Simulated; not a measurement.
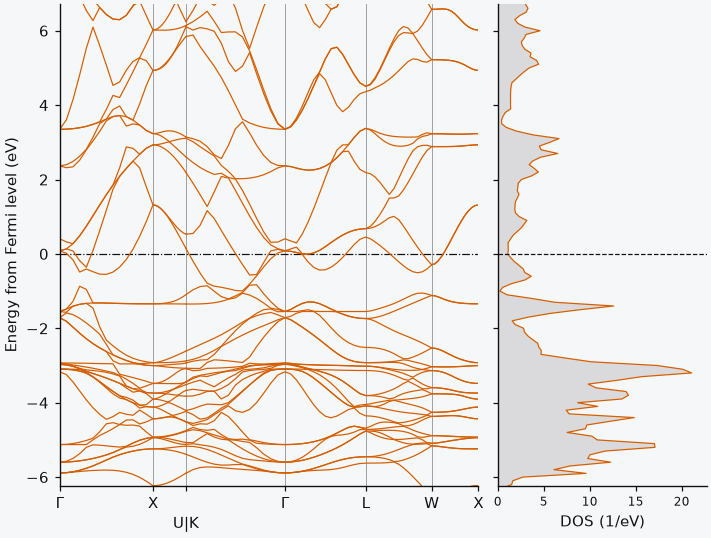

Band structure and density of states. Energies are counted from the Fermi level.

**Which system does the plot belong to?**
A. AlAs, space group F-43m (No. 216), 2 atoms in the cell, AlAs type; PBE
B. EuAl₂Ge₂, space group P-3m1 (No. 164), 5 atoms in the cell, EuAl2Ge2 type; r2SCAN
C. BiAu₂, space group Fd-3m, 6 atoms in the cell, BiAu2 type; PBE

C. A metal: bands cross the Fermi level along this path. Bands cross the Fermi level on Γ–X, K–Γ, Γ–L, L–W and W–X, and not on X–U. At Γ the nearest levels lie 1.55 eV below and 0.08 eV above the Fermi level. A face-centred cubic lattice: the path Γ–X–U|K–Γ–L–W–X runs through the special points of its Brillouin zone.

Level of theory: DFT PBE, scalar-relativistic, plane waves, PAW, no spin polarisation, 6×6×6 k mesh, Gaussian smearing of 0.05 eV.

Spin-orbit coupling is left out, which matters for Bi and Au.

Cost: 3 timed runs behind this (inputs of 2 to 6 atoms) needed 15 to 63 s of wall time each, on 2 to 4 threads of Arm Neoverse V1 or Arm Neoverse V2. The hosts were shared with other jobs. The program was a development build.
